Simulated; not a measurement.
## Ge2Pt: 7 runs along one coordinate

System: Ge2Pt (Pnnm, 6 atoms in the cell).
Method: DFT PBE, scalar-relativistic, plane waves, PAW, no spin polarisation.

The 7 runs differ only in the geometry, by a strain of the cell at fixed fractional positions. Against run 4, the strain is εxx = η. The structure derives from an entry of the Crystallography Open Database.

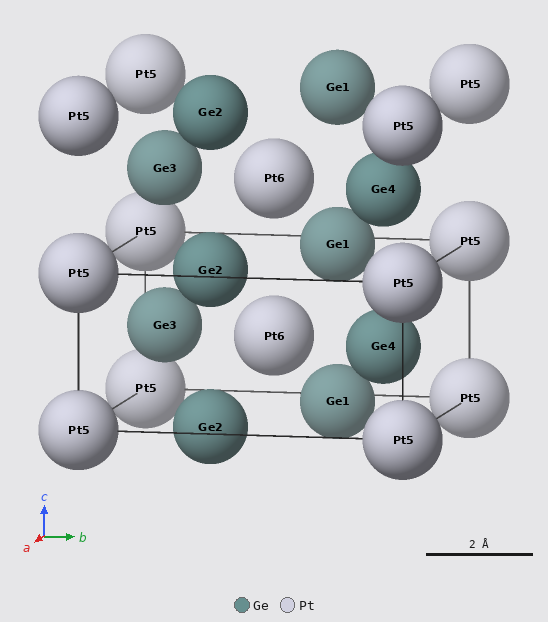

Figure 1. The structure of run 4 (spheres-only view of the cell of the calculation, repeated 1 × 1 × 2, seen slightly off an axis; atoms are numbered from 1 in the order of the input).

### Input of run 4
```yaml
crystal:
  lattice:
    - [5.883073028, 0.0, 0.0]
    - [0.0, 6.272974637, 0.0]
    - [0.0, 0.0, 2.9980981797]
  atoms:
    - { symbol: Ge, position: [0.1692850791, 0.6276623225, 0.0] }
    - { symbol: Ge, position: [0.8307149209, 0.3723376775, 0.0] }
    - { symbol: Ge, position: [0.3307149209, 0.1276623225, 0.5] }
    - { symbol: Ge, position: [0.6692850791, 0.8723376775, 0.5] }
    - { symbol: Pt, position: [0.0, 0.0, 0.0] }
    - { symbol: Pt, position: [0.5, 0.5, 0.5] }
basis:
  ecutwfc: 420
kpoints:
  mp_grid: { grid: [8, 8, 16] }
hamiltonian:
  xc: pbe
scf:
  occupations: { method: gaussian, width: 0.15 }
output:
  forces: true
  stress: true
  eigenvalues: true
```

Command:
```bash
dft run input.yaml --threads 1 --pin off --max-ram 2560MiB --backend cpu --events-out ev --progress --plain --runs-dir out
```

Lattice vectors (Å) and fractional positions of run 4:
```
   5.883073    0.000000    0.000000
   0.000000    6.272975    0.000000
   0.000000    0.000000    2.998098
Ge  0.169285  0.627662  0.000000
Ge  0.830715  0.372338  0.000000
Ge  0.330715  0.127662  0.500000
Ge  0.669285  0.872338  0.500000
Pt  0.000000  0.000000  0.000000
Pt  0.500000  0.500000  0.500000
```

Run 3 differs from it as follows:
```diff
-    - [5.883073028, 0.0, 0.0]
+    - [5.7665765324, 0.0, 0.0]
```

### Results, with one run withheld

```tsv
run	strain parameter η (%)	free energy per atom, from the lowest run given (meV)	pressure (GPa)
1	−2.9703	3.93	3.06
2	−2.4752	1.57	2.26
3	−1.9802	?	?
4	0.0000	0.00	−1.31
5	0.4950	1.60	−1.94
6	0.7426	2.63	−2.25
7	0.9901	3.80	−2.56
```

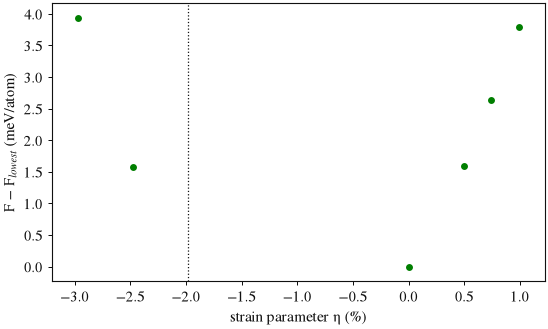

Figure 2. Free energy per atom of the runs given; the dotted line marks run 3.

Fit the runs given and predict run 3.

A cubic polynomial in the coordinate, fitted to the 6 runs given, misses them by under 0.01 meV per atom. With x = η + 0.5363, it reads F = −1.0427 + 1.2566 x + 1.2941 x² − 0.025283 x³ (meV per atom). At run 3 it gives −0.08 meV per atom, and the run itself gives −0.08. The fit has its minimum at η = −1.0151 %.

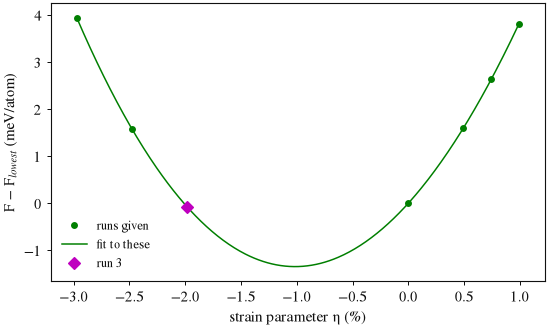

Figure 3. The fit and the withheld run.

### Output, shortened to warnings, some set-up lines, iterations and results (run 3)
```
Basis set: ecut = 420 eV, 2109 PW (Γ), exchange–correlation on 80×90×48 points (8 copies of the dense FFT grid, shifted against one another)
Symmetry: 8 space group operations
k-points: 225 of 1024
Initial density: superposition of atomic densities (neutral atoms: chi_scale 0, normalization atom), corrected by the library's trained network
[...]
SCF iter   1: F=—  HF=-42228.006326 eV  |F-HF|=—  |Δ(HF+E_count)|=         —  Δρ=2.98e-3  dr2=3.03e-3  ethr=1.77e-3  ⟨swp⟩=5.7  Hψ=42355  notcnv=0  defer=12
SCF iter   2: F=—  HF=-42228.008572 eV  |F-HF|=—  |Δ(HF+E_count)|=   2.25e-3  Δρ=1.68e-3  dr2=1.15e-3  ethr=3.30e-6  ⟨swp⟩=2.7  Hψ=24586  notcnv=0  defer=12
SCF iter   3: F=—  HF=-42228.008861 eV  |F-HF|=—  |Δ(HF+E_count)|=   2.89e-4  Δρ=2.51e-4  dr2=5.74e-5  ethr=1.25e-6  ⟨swp⟩=2.0  Hψ=15929  notcnv=0  defer=12
SCF iter   4: F=—  HF=-42228.008852 eV  |F-HF|=—  |Δ(HF+E_count)|=   8.87e-6  Δρ=9.95e-5  dr2=1.27e-5  ethr=6.24e-8  ⟨swp⟩=2.0  Hψ=21619  notcnv=0  defer=12
SCF iter   5: F=—  HF=-42228.008856 eV  |F-HF|=—  |Δ(HF+E_count)|=   3.65e-6  Δρ=3.61e-5  dr2=1.25e-6  ethr=1.38e-8  ⟨swp⟩=2.0  Hψ=20416  notcnv=0  defer=12
SCF iter   6: F=—  HF=-42228.008855 eV  |F-HF|=—  |Δ(HF+E_count)|=   8.76e-7  Δρ=1.63e-5  dr2=3.41e-7  ethr=1.36e-9  ⟨swp⟩=2.0  Hψ=20343  notcnv=0  defer=12
SCF iter   7: F=-42228.008855 eV  HF=-42228.008855 eV  |F-HF|=8.00e-9  |Δ(HF+E_count)|=   1.22e-9  Δρ=4.30e-6  dr2=3.14e-8  ethr=1.09e-10  ⟨swp⟩=7.3  Hψ=46171  notcnv=0
SCF 1 converged in 7 iterations: F = -42228.008855 eV  dr2 = 3.14e-8
SCF converged after 7 iterations
Free energy (F): -42228.008855 eV
Harris-Foulkes:  -42228.008855 eV  (|F-HF|=8.00e-9)
Internal energy: -42227.984138 eV  (E = F + TS)
E sigma→0 (E₀):  -42227.996496 eV
Entropy (-TS):   -0.024717 eV (-4.119 meV/atom)
Fermi energy:    13.810713 eV
--- Per-component energies (eV) ---
  E_band       = -901.982803
  E_kinetic    = 1720.721857
  E_local      = -12572.554600  (includes V_loc(G=0)·N_el)
  E_nonlocal   = 2067.150176
  E_hartree    = 5285.332825
  E_xc         = -827.626172
  E_vxc        = -866.498896  (∫ρ·V_xc dr)
  E_paw        = -26983.463881  (= ΣΔE_a)
  E_vpaw       = -1821.465628  (= ΣTr[D̂ρ^β])
  E_aug_tail   = 0.001769  (compensation charges beyond the density's cutoff)
  E_ewald      = -10917.546111
  E_smearing   = -0.024717  (= −TS)
  E_closure    = 0.000000  (closes the sum)
  Σ components = -42228.008855   (vs F -42228.008855, Δ=0.00e0)
--- Forces (eV/Å), atoms counted from 1 ---
  atom   1  Ge    -0.06271259     0.05225598    -0.00000000
  atom   2  Ge     0.06271259    -0.05225598     0.00000000
  atom   3  Ge     0.06271259     0.05225598     0.00000000
  atom   4  Ge    -0.06271259    -0.05225598    -0.00000000
  atom   5  Pt     0.00000000     0.00000000     0.00000000
  atom   6  Pt     0.00000000     0.00000000     0.00000000
  max |Σ_I F_I| component: 2.78e-17 eV/Å
--- Stress (GPa, compression-positive) ---
        2.295203       0.000000      -0.000000
        0.000000       0.977555       0.000000
       -0.000000       0.000000       1.208169
  P = ⅓ Tr σ = 1.4936 GPa (14.936 kbar)
```

Notes: Spin–orbit coupling is left out, which matters for Pt.

Timing: 7 timed runs behind this (PBE single point; inputs of 6 atoms) needed 15 to 19 s of wall time each (median 18 s), on one thread of AMD EPYC 9R45 (Zen 5). The hosts were shared, so the times are rough. The program was a development build.
